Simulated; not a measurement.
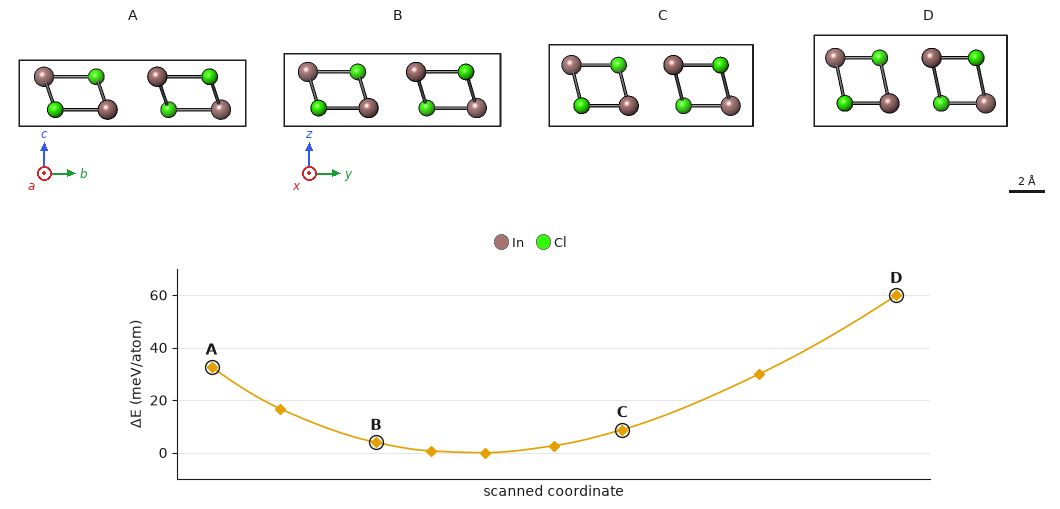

Frames of a one-coordinate scan of a crystal of InCl (Cmcm). x, y and z are the Cartesian axes of the input. Style: ball-and-stick. Shown: the conventional cell (2 times the calculation's cell), repeated 1 × 1 × 1 with one cell outlined, along the a axis. Lengths and directions refer to the drawn axes.

These are results of DFT PBE+D3(BJ), scalar-relativistic, plane waves, PAW, not measurements. Set-up: plane-wave cutoff 420 eV; k-point mesh 8 × 8 × 8; occupations gaussian; smearing width 0.05 eV; no spin polarisation. Energies (free energies at the smearing named) are counted from the cell as listed in its source, which wasn't relaxed.

**Which coordinate changes from frame to frame?**

The ratio of the cell's length along z to its lengths across, counted as 1 for the reference, is changed at fixed volume (a c/a path), with the atoms kept at their fractional coordinates. In the frames the relative ratio is 0.80 (A), 0.92 (B), 1.10 (C), 1.30 (D). The lowest computed point lies at the relative ratio 1.00 (0.0 meV/atom). The end points stand at 32.6 meV/atom (0.80) and 59.8 meV/atom (1.30). The distortion keeps the space group Cmcm. At the relative ratio 1.30 the cell of the drawing goes a 4.327 → 3.965 Å, b 12.215 → 11.192 Å, c 4.434 → 5.281 Å.

Timing: 9 of the runs behind this (PBE+D3(BJ) single point; inputs of 4 atoms) needed 7.5 to 9.1 s of wall time each (median 8 s), on one thread (processor not recorded). Launch command: `dft run input.yaml --threads 1 --pin off --max-ram 1228MiB --backend cpu --events-out ev --progress --plain --runs-dir out`. The program was a development build.
